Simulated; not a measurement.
# Single-point calculation, with input and output: IrO2

IrO2 (6 atoms in the cell), computed with DFT PBEsol, scalar-relativistic, plane waves, PAW, spin-polarised.

The structure derives from an entry of the Crystallography Open Database. Figures and captions count atoms from 1; the log counts them from 0 in places.

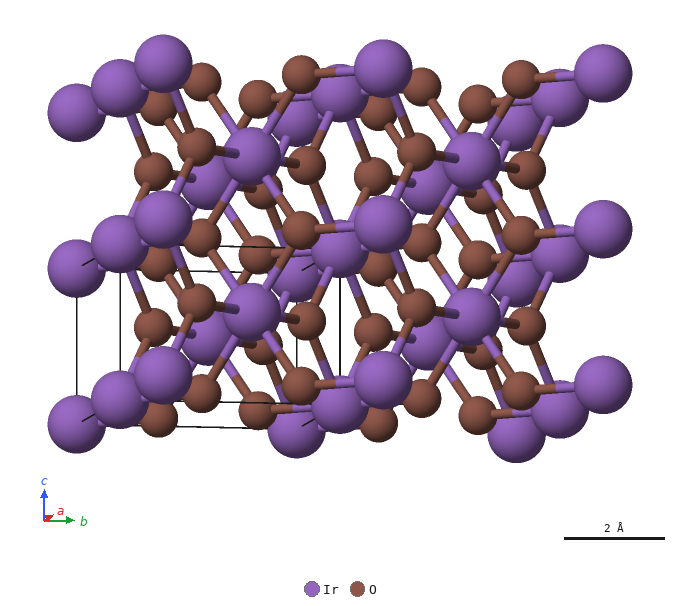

Figure 1. The structure as given in the input (ball-and-stick view of the cell of the calculation, repeated 2 × 2 × 2, seen at an oblique angle). An atom can appear more than once, as a periodic image.

The input:
```yaml
crystal:
  lattice:
    - [4.499, 0.0, 0.0]
    - [0.0, 4.499, 0.0]
    - [0.0, 0.0, 3.146]
  atoms:
    - { symbol: Ir, position: [0.0, 0.0, 0.0], spin: 1.0 }
    - { symbol: Ir, position: [0.5, 0.5, 0.5], spin: 1.0 }
    - { symbol: O, position: [0.311, 0.311, 0.0] }
    - { symbol: O, position: [0.189, 0.811, 0.5] }
    - { symbol: O, position: [0.689, 0.689, 0.0] }
    - { symbol: O, position: [0.811, 0.189, 0.5] }
basis:
  ecutwfc: 420
kpoints:
  mp_grid: { grid: [4, 4, 6] }
hamiltonian:
  xc: pbesol
scf:
  occupations: { method: gaussian, width: 0.1 }
  lower_state_search: "off"
output:
  forces: true
  stress: true
  eigenvalues: true
  populations: true
magnetization:
  spin_polarized: true
```

Run as:
```bash
dft run input.yaml --threads 2 --pin off --max-ram 5120MiB --backend cpu --events-out ev --progress --plain --runs-dir out
```

Log:
```
Engine: dft, x86_64-unknown-linux-gnu
Pseudopotentials: kind: paw
Pseudopotential: Ir, paw, valence charge 17, recommended cutoff 420 eV (normal), Ir.paw
Pseudopotential: O, paw, valence charge 6, recommended cutoff 420 eV (normal), O.paw
Functional definition: PBEsol
  exchange = pbesol_x
  correlation = pbesol_c
Crystal: 6 atoms, lattice volume = 63.678 Å³
Basis set: ecut = 420 eV, 1243 PW (Γ), exchange–correlation on 64×64×48 points (8 copies of the dense FFT grid, shifted against one another)
Bands: 36, of which v1, the nominal top of the filled ones, is band 29 counted from 1 (28 counted from 0)
Symmetry: 16 space group operations
Space group: P42/mnm (ITA 136), of the structure as read, at distance tolerance 4.0e-5 Å
Magnetic group: BNS 136.495 (UNI 1155), of the structure as read, at distance tolerance 4.0e-5 Å
k-points: 24 of 96
Non-local potential: Ir, projectors of the file, l = 0: 3, l = 1: 2, l = 2: 2, l = 3: 1
Non-local potential: O, projectors of the file, l = 0: 2, l = 1: 2, l = 2: 1
PAW form: soft (Blöchl's): semilocal exchange-correlation on the pseudo side does not see the compensation charge
PAW frozen core: Ir, regenerated for the run's functional, and the local potential with it (the file was generated under x = pbe(κ = 0.804, μ = 0.2195149727645171), c = pbe(β = 0.06672455060314922))
PAW frozen core: O, regenerated for the run's functional, and the local potential with it (the file was generated under x = pbe(κ = 0.804, μ = 0.2195149727645171), c = pbe(β = 0.06672455060314922))
PAW one-centre angular grid: Ir, 590 points (default); XC on 64 Gauss nodes
PAW one-centre angular grid: O, 110 points (default); XC on 64 Gauss nodes
Initial density: superposition of atomic densities (chi_scale 0.1, normalization cell, long waves kept (reshape's long-wave potential 0.00 eV rms))
Starting moments: Σ|m| = 2 μB on 2 of 6 sites
Initial wavefunctions: pseudopotential atomic-orbital guess
Functional: x = pbesol(κ = 0.804, μ = 0.12345679012345678), c = pbesol(β = 0.046)
SCF iter   1: F=—  HF=-25836.651399 eV  |F-HF|=—  |Δ(HF+E_count)|=         —  Δρ=6.69e-2 (↑4.86e-2 ↓6.69e-2)  dr2=2.13e0  dr2_m=6.90e-1  M=0.473 μB ∫|m|=0.548 μB  β_m=0.30  ethr=3.10e-3  ⟨swp⟩=5.7  Hψ=6303  notcnv=0
preconditioner: auto → Kerker (q_TF=auto, 2.686 Å⁻¹)  [metal: Δε(μ)=0.079 eV  Ē_g=11.799 eV  σ=0.100 eV  W_gap=0.41  n_scr=18 (ndim 8)  ℏωp=30.2 eV  f_vac=0.000  D(μ)=3.30/eV (n_scr^D=30)]
spin=Collinear: Kerker preconditioning applied to the charge; magnetization (m = ρ↑ − ρ↓) channel mixes plain (no charge-response kernel on spin).
SCF iter   2: F=—  HF=-25836.486100 eV  |F-HF|=—  |Δ(HF+E_count)|=   1.65e-1  Δρ=4.61e-2 (↑3.63e-2 ↓4.61e-2)  dr2=8.59e-1  dr2_m=3.73e-1  M=0.393 μB ∫|m|=0.452 μB  β_m=0.30  ethr=3.10e-3  ⟨swp⟩=2.0  Hψ=2342  notcnv=0  defer=10
SCF iter   3: F=—  HF=-25836.426754 eV  |F-HF|=—  |Δ(HF+E_count)|=   5.93e-2  Δρ=2.26e-2 (↑2.26e-2 ↓2.18e-2)  dr2=1.49e-1  dr2_m=2.02e-1  M=0.336 μB ∫|m|=0.382 μB  β_m=0.30  ethr=1.48e-3  ⟨swp⟩=2.0  Hψ=2125  notcnv=0  defer=72
SCF iter   4: F=—  HF=-25836.447656 eV  |F-HF|=—  |Δ(HF+E_count)|=   2.09e-2  Δρ=1.49e-2 (↑1.49e-2 ↓1.35e-2)  dr2=1.65e-2  dr2_m=1.12e-1  M=0.289 μB ∫|m|=0.324 μB  β_m=0.30  ethr=2.57e-4  ⟨swp⟩=2.8  Hψ=3226  notcnv=0  defer=84
SCF iter   5: F=—  HF=-25836.464695 eV  |F-HF|=—  |Δ(HF+E_count)|=   1.70e-2  Δρ=1.10e-2 (↑1.10e-2 ↓1.03e-2)  dr2=9.64e-3  dr2_m=6.27e-2  M=0.253 μB ∫|m|=0.280 μB  β_m=0.30  ethr=2.85e-5  ⟨swp⟩=1.0  Hψ=1644  notcnv=0  defer=84
SCF iter   6: F=—  HF=-25836.476762 eV  |F-HF|=—  |Δ(HF+E_count)|=   1.21e-2  Δρ=8.11e-3 (↑7.62e-3 ↓8.11e-3)  dr2=1.34e-3  dr2_m=3.56e-2  M=0.222 μB ∫|m|=0.242 μB  β_m=0.30  ethr=1.66e-5  ⟨swp⟩=2.9  Hψ=3184  notcnv=0  defer=84
SCF iter   7: F=—  HF=-25836.482132 eV  |F-HF|=—  |Δ(HF+E_count)|=   5.37e-3  Δρ=6.12e-3 (↑5.83e-3 ↓6.12e-3)  dr2=3.27e-4  dr2_m=2.08e-2  M=0.194 μB ∫|m|=0.210 μB  β_m=0.30  ethr=2.31e-6  ⟨swp⟩=2.2  Hψ=2313  notcnv=0  defer=84
Mixer restart at iter 7: flushing history
spin-set hold released at iteration 7 (site moments contracting): the magnetisation degrees of freedom join the quasi-Newton model from the next iteration; the mixer history was flushed
SCF iter   8: F=—  HF=-25836.485264 eV  |F-HF|=—  |Δ(HF+E_count)|=   3.13e-3  Δρ=4.70e-3 (↑4.52e-3 ↓4.70e-3)  dr2=2.12e-4  dr2_m=1.24e-2  M=0.170 μB ∫|m|=0.182 μB  β_m=0.65  ethr=5.63e-7  ⟨swp⟩=2.1  Hψ=2308  notcnv=0  defer=84
SCF iter   9: F=—  HF=-25836.490796 eV  |F-HF|=—  |Δ(HF+E_count)|=   5.53e-3  Δρ=8.58e-4 (↑8.58e-4 ↓8.53e-4)  dr2=1.92e-5  dr2_m=4.24e-4  M=0.064 μB ∫|m|=0.068 μB  β_m=0.82  ethr=3.66e-7  ⟨swp⟩=2.1  Hψ=3059  notcnv=0  defer=84
SCF iter  10: F=—  HF=-25836.491230 eV  |F-HF|=—  |Δ(HF+E_count)|=   4.34e-4  Δρ=3.85e-4 (↑3.77e-4 ↓3.85e-4)  dr2=2.95e-6  dr2_m=8.42e-5  M=0.027 μB ∫|m|=0.029 μB  β_m=0.91  ethr=3.32e-8  ⟨swp⟩=2.9  Hψ=3287  notcnv=0  defer=84
SCF iter  11: F=—  HF=-25836.491312 eV  |F-HF|=—  |Δ(HF+E_count)|=   8.21e-5  Δρ=6.61e-5 (↑6.21e-5 ↓6.61e-5)  dr2=3.81e-8  dr2_m=2.39e-6  M=0.000 μB ∫|m|=0.001 μB  β_m=0.96  ethr=5.08e-9  ⟨swp⟩=3.0  Hψ=3756  notcnv=0  defer=84
iter 12 did not close the SCF: its close was put off for a magnetic moment that had not settled (scf_convergence_deferred on its scf_iter line)
SCF iter  12: F=-25836.491313 eV  HF=-25836.491314 eV  |F-HF|=2.78e-8  |Δ(HF+E_count)|=   1.35e-6  Δρ=6.65e-6 (↑6.65e-6 ↓4.18e-6)  dr2=4.33e-8  dr2_m=7.06e-9  M=-0.000 μB ∫|m|=0.000 μB  β_m=0.93  ethr=6.57e-11  ⟨swp⟩=9.3  Hψ=7285  notcnv=0
iter 13 did not close the SCF: its close was put off for a magnetic moment that had not settled (scf_convergence_deferred on its scf_iter line)
SCF iter  13: F=-25836.491313 eV  HF=-25836.491314 eV  |F-HF|=1.75e-8  |Δ(HF+E_count)|=   5.46e-9  Δρ=3.39e-6 (↑2.89e-6 ↓3.39e-6)  dr2=2.09e-8  dr2_m=2.63e-10  M=-0.000 μB ∫|m|=0.000 μB  β_m=0.77  ethr=6.57e-11  ⟨swp⟩=2.0  Hψ=5440  notcnv=0
SCF iter  14: F=-25836.491314 eV  HF=-25836.491314 eV  |F-HF|=6.40e-10  |Δ(HF+E_count)|=   3.55e-9  Δρ=8.53e-7 (↑6.91e-7 ↓8.53e-7)  dr2=1.57e-9  dr2_m=3.28e-11  M=0.000 μB ∫|m|=0.000 μB  ethr=3.61e-11  ⟨swp⟩=1.3  Hψ=4581  notcnv=0
WARN: the starting moments were not kept: the SCF closed with an absolute magnetisation of 4.8e-6 μB, where they sum to 2 μB in size (2 sites). That is at most 0.1 of that sum. Measured as dr2_m measures the in/out step, that magnetisation stands 3.6e-12 eV from none, at or under the dr2_threshold of 1.0e-7 eV: it is no larger than a step whose dr2_m would equal this threshold. The system may hold no moment; this SCF shows only that its start led to no more than that. To try another start: raise the starting moments (crystal.atoms[].spin, magnetization.per_species, magnetization.initial_magnetization, or on a non-collinear deck that types none of these the spinor_matrix: blocks that start its atoms; where the total moment is fixed, keep their sum and leave initial_magnetization as it is; typed ones take the place of any that the run laid by itself, positive ones on a crystal's lanthanoids without a Hubbard term where scf.initial_density.shell_occupations: [] is typed) or, if the notice of its spin-set hold's release reads "site moments contracting" or "site moments show no strong build", lengthen the hold (scf.mixing.spin_hold: { on: { confirm: 4 } }). Each may lead to a state that holds a moment. A second SCF, from the converged charge density, with the starting moments and any scf.initial_density.shell_occupations laid on it anew, would have followed, and was not run: the deck does not ask for one (magnetization.retry_lost_moments is false, the default). To let it run, set magnetization.retry_lost_moments: true and run the deck again, where that key's refused combinations let it; where memory then withholds it, that run's warning says so.
SCF 1 converged in 14 iterations: F = -25836.491314 eV  dr2 = 1.57e-9
  greatest PAW one-centre occupation: 1.000 electrons in one spin orbital (limit 2), on the Ir atom at site 1 (counted from 0), in its partial waves of l = 0
```

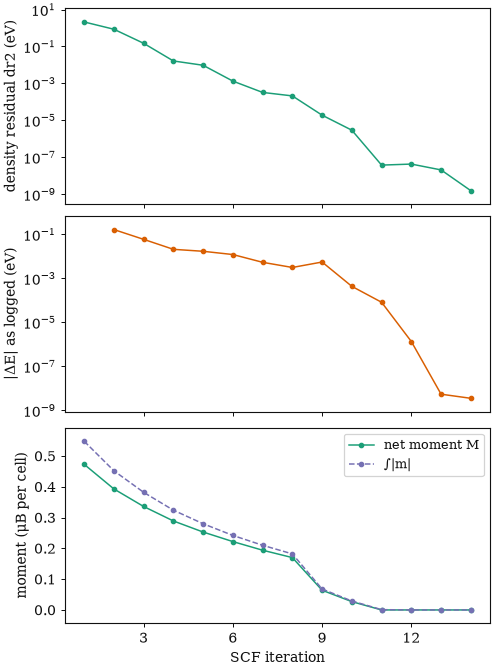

Figure 2. Convergence of the self-consistent field: density residual dr2, size of the energy change and magnetic moment against the SCF iteration. The residual falls almost steadily, with no more than small rises. The net moment goes from 0.5 to 0.0 μB per cell, and ∫|m| falls to zero.

```
SCF converged after 14 iterations
Magnetization: 0.0000 μB (29.0000 up, 29.0000 down)
Absolute magnetization: 0.0000 μB (∫|ρ↑−ρ↓|, with the PAW one-centre terms)
Spin contamination: 0.0000 ħ² per cell (⟨S²⟩ above its minimum at these occupations)
Per-site moments (μB) at R_I (Å): [(2.2318349381300478e-7, 0.8162352248008399), (2.231834937192005e-7, 0.81623522480084), (4.3288786638217194e-7, 0.8162352248008399), (4.328878663452104e-7, 0.81623522480084), (4.32887866345999e-7, 0.8162352248008402), (4.3288786643697143e-7, 0.81623522480084)]
Free energy (F): -25836.491314 eV
Harris-Foulkes:  -25836.491314 eV  (|F-HF|=6.40e-10)
Internal energy: -25836.474483 eV  (E = F + TS)
E sigma→0 (E₀):  -25836.482898 eV
Entropy (-TS):   -0.016830 eV (-2.805 meV/atom)
Fermi energy:    14.455535 eV
--- Per-component energies (eV) ---
  E_band       = -461.139365
  E_kinetic    = 1939.029268
  E_local      = -4456.123216  (includes V_loc(G=0)·N_el)
  E_nonlocal   = 346.563294
  E_hartree    = 1642.467234
  E_xc         = -818.186760
  E_vxc        = -965.278471  (∫ρ·V_xc dr)
  E_paw        = -18786.109019  (= ΣΔE_a)
  E_vpaw       = -610.275970  (= ΣTr[D̂ρ^β])
  E_aug_tail   = 0.010047  (compensation charges beyond the density's cutoff)
  E_ewald      = -5704.797054
  E_core_change = 0.671721  (= ΣΔE_core)
  E_smearing   = -0.016830  (= −TS)
  E_closure    = -0.000000  (closes the sum)
  Σ components = -25836.491314   (vs F -25836.491314, Δ=0.00e0)
--- Forces (eV/Å), atoms counted from 1 ---
  atom   1  Ir     0.00000000    -0.00000000     0.00000000
  atom   2  Ir     0.00000000     0.00000000     0.00000000
  atom   3  O     -0.38671845    -0.38671845     0.00000000
  atom   4  O      0.38671845    -0.38671845     0.00000000
  atom   5  O      0.38671845     0.38671845     0.00000000
  atom   6  O     -0.38671845     0.38671845     0.00000000
  max |Σ_I F_I| component: 5.55e-17 eV/Å
--- Stress (GPa, compression-positive) ---
       -4.083881       0.000000       0.000000
        0.000000      -4.083881       0.000000
        0.000000       0.000000       2.360056
  P = ⅓ Tr σ = -1.9359 GPa (-19.359 kbar)
--- Band table (eV; the first three rows and the last of 48) ---
  k-point 0 ↑: bands = ["-78.9316", "-78.9300", "-35.8858", "-35.8858", "-35.8291", "-35.8128", "-35.6243", "-35.6243", "-6.8345", "-5.6153", "-4.4178", "-4.4178", "4.4711", "4.7153", "6.2636", "6.2636", "6.4799", "9.2212", "9.4546", "9.4546", "10.7583", "11.4688", "11.4688", "11.8726", "11.9631", "12.0199", "12.0199", "12.2823", "12.3194", "15.2073", "15.7468", "18.5243", "18.8435", "18.8435", "20.2017", "22.8262"]
  k-point 1 ↑: bands = ["-78.9308", "-78.9294", "-35.8834", "-35.8834", "-35.8583", "-35.8443", "-35.6203", "-35.6203", "-6.5559", "-5.4547", "-4.5814", "-4.5814", "4.8548", "4.9995", "6.4850", "6.4850", "6.7732", "8.2581", "9.4649", "9.6436", "9.6436", "10.3727", "10.3727", "11.7350", "12.1895", "12.5066", "12.6016", "13.1856", "13.1856", "15.4489", "15.8229", "18.1454", "18.1454", "18.9154", "20.0215", "23.8600"]
  k-point 2 ↑: bands = ["-78.9290", "-78.9282", "-35.9157", "-35.9077", "-35.8787", "-35.8787", "-35.6123", "-35.6123", "-5.8951", "-5.1984", "-4.8896", "-4.8896", "5.6219", "5.8151", "6.9011", "6.9896", "6.9896", "7.6224", "7.9220", "9.1523", "9.1523", "10.1977", "10.1977", "10.4313", "12.4649", "12.7997", "12.8874", "14.3037", "14.3037", "14.6740", "16.7436", "17.2383", "17.2383", "17.8466", "21.6990", "25.2823"]
  k-point 23 ↓: bands = ["-78.9278", "-78.9278", "-35.9415", "-35.9415", "-35.8768", "-35.8768", "-35.6088", "-35.6088", "-5.1678", "-5.1678", "-5.1429", "-5.1429", "6.0882", "6.0882", "6.4649", "6.4649", "6.8923", "6.8923", "8.7071", "8.7071", "10.1473", "10.1473", "11.0697", "11.0697", "12.6328", "12.6328", "13.1383", "13.1383", "14.0553", "14.0553", "16.8532", "16.8532", "17.5770", "17.5770", "23.4819", "23.4819"]
--- Löwdin populations: 6 sites ---
  site symbol       q [e]    m [muB]
     0     Ir     15.6066    -0.0000
     1     Ir     15.6066    -0.0000
     2      O      6.6348     0.0000
     3      O      6.6348     0.0000
     4      O      6.6348     0.0000
     5      O      6.6348     0.0000
  spilling = 0.004271 (of n_electrons = 58.000000)
```

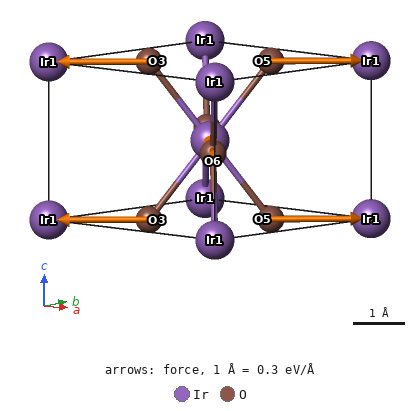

Figure 3. Forces on the atoms as orange arrows (ball-and-stick view of the cell of the calculation, seen at an oblique angle; atoms are numbered from 1 in the order of the input). The largest act on all 4 O atoms (0.55 eV/Å). The geometry is not a stationary point of this energy.

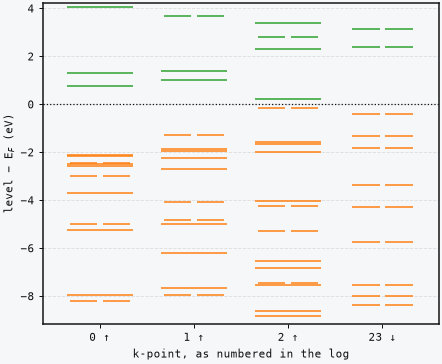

Figure 4. Kohn–Sham levels near the Fermi level (dotted) at the few k-points that the log prints; levels within 0.02 eV of each other stand side by side. The system is metallic on the full mesh.

Summary:

```csv
quantity,value
outcome,converged
space group (tolerance 0.01 Å),P4₂/mnm (136)
electrons treated,58
free energy,−25836.4913 eV
Fermi energy,14.456 eV
gap on the k-point mesh,none (metallic)
net moment of the cell,0.00 μB
integrated absolute moment,0.00 μB
pressure,−1.94 GPa
largest force (length of the vector),0.547 eV/Å
hardware,"2 threads of Intel Xeon (Sapphire Rapids), 192 GiB of memory available, shared host"
wall time,6.6 s (CPU time 11 s)
peak memory,0.42 GiB
```

Warnings of the run: some starting moments were not kept. Spin–orbit coupling is left out, which matters for Ir.
